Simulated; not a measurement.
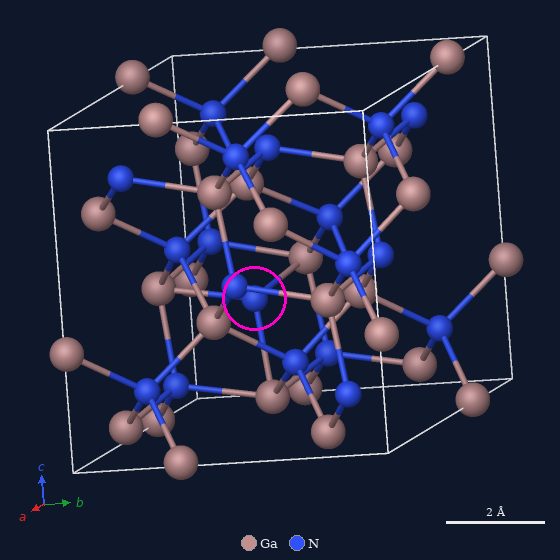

Ball-and-stick representation of a periodic structure, projected slightly off an axis. The box is the supercell; atoms on or close to its faces, edges and corners are drawn wherever they repeat. The host is GaN, in a cell of 36 sites, and the cell is neutral. A ring marks the defect's site.

**How does this supercell depart from the perfect host?**

An interstitial nitrogen atom. It is bonded to three Ga in a trigonal pyramidal arrangement at about 2.1 Å.

The numbers come from an electronic-structure code, DFT PBE, scalar-relativistic, plane waves, PAW, using a basis cut at 420 eV, a 2×2×2 grid in reciprocal space, Gaussian smearing of 0.02 eV, collinear spins.

**Is there a net moment in the defective cell?**

Yes, a net moment of 3.0 μB per cell in this solution.

The atoms were relaxed in the host's cell with DFT PBE, scalar-relativistic, plane waves, PAW.

Cost: the PBE relaxation behind this (37 atoms in its input) took 80 s (wall time) on 8 threads of Arm Neoverse V2, with a peak memory of 3.1 GiB. The machine was shared, and the program was a development build.
